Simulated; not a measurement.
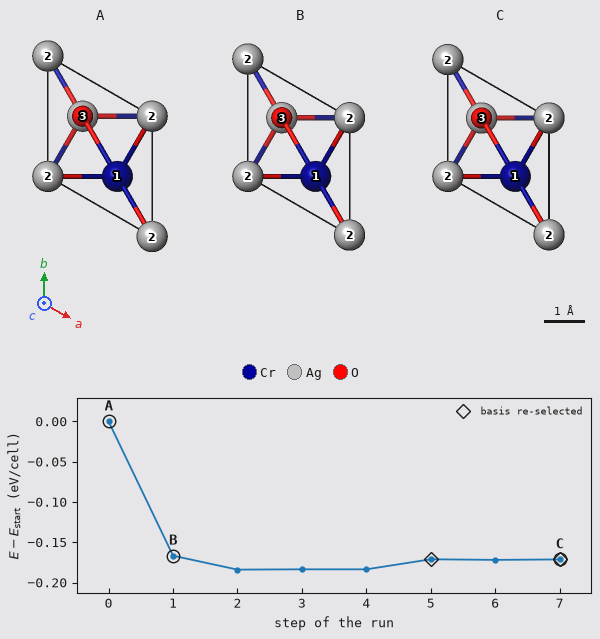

Frames of a relaxation of solid CrAgO2 (set up in R-3m), marked on the history of the run. A ball-and-stick model of the conventional cell (3 times the calculation's cell), seen along the c axis. Lengths and directions refer to the drawn axes.

Case: relaxed again under DFT LDA, scalar-relativistic, plane waves, PAW.

Level of theory: DFT LDA, scalar-relativistic, plane waves, PAW.

Input
```yaml
crystal:
  lattice:
    - [1.5084107389, 0.8708813462, 6.2350068793]
    - [-1.5084107389, 0.8708813462, 6.2350068793]
    - [0.0, -1.7417626923, 6.2350068793]
  atoms:
    - { symbol: Cr, position: [0.5, 0.5, 0.5], spin: 2.64 }
    - { symbol: Ag, position: [0.0, 0.0, 0.0] }
    - { symbol: O, position: [0.1137856655, 0.1137856655, 0.1137856655] }
    - { symbol: O, position: [0.8862143345, 0.8862143345, 0.8862143345] }
basis:
  ecutwfc: 420
kpoints:
  mp_grid: { grid: [12, 12, 12] }
hamiltonian:
  xc: lda
scf:
  occupations: { method: gaussian, width: 0.02 }
output:
  forces: true
  stress: true
  eigenvalues: true
  populations: true
magnetization:
  spin_polarized: true
relax:
  adjacent_minimum: "off"
  f_tol: 0.005
  max_steps: 50
  cell: { stress_tol: 0.05 }
```

Run as
```bash
dft run input.yaml --threads 1 --pin off --max-ram 2560MiB --backend cpu --events-out ev --progress --plain --runs-dir out
```

Question: Describe the path.

Answer: The largest moves relative to the cell, 0.012 Å, are those of O3 and O4. O3 goes along −c. Cr and Ag stay in place. The drawn cell changes as follows: a = b 3.017 → 2.927 Å (−3.0 %), c 18.705 → 18.274 Å (−2.3 %); the volume changes by −8.0 %. Among the contacts that change: Ag2–O3 2.128 → 2.068 Å, Cr1–O3 2.003 → 1.953 Å. The space group stays R-3m (No. 166). The energy falls by 0.171 eV per cell of the calculation in 5 accepted moves (7 points after the start). Largest force component: 0.24 eV/Å at the start, 0.0002 eV/Å at the end. Pressure: −13.20 GPa at the start and −0.01 GPa at the end. The SCF was repeated twice at an unchanged geometry on a basis and grid sized afresh for the cell, which shifted the energy by 12.5 meV per cell of the calculation at most. Energy changes below include the shifts from bases selected anew. From step 0 to 1: O atoms move most (0.02 Å), volume −6.2 %, energy −0.167 eV per cell of the calculation. From step 1 to 7: volume −2.0 %, energy −4.6 meV per cell of the calculation.

| step | E − E(0), meV/atom | largest force component, eV/Å | pressure, GPa | volume, Å³/atom | note |
| --- | --- | --- | --- | --- | --- |
| 0 | 0.00 | 0.2411 | -13.20 | 12.286 |  |
| 1 | -41.66 | 0.2827 | -3.85 | 11.526 |  |
| 2 | -45.99 | 0.0356 | 0.44 | 11.299 |  |
| 3 | -45.89 | 0.0066 | -0.01 | 11.330 |  |
| 4 | -45.89 | 0.0011 | 0.00 | 11.330 |  |
| 5 | -42.77 | 0.0005 | -0.46 | 11.330 | same geometry, new basis |
| 6 | -42.96 | 0.0001 | 0.00 | 11.301 |  |
| 7 | -42.82 | 0.0002 | -0.01 | 11.301 | same geometry, new basis |
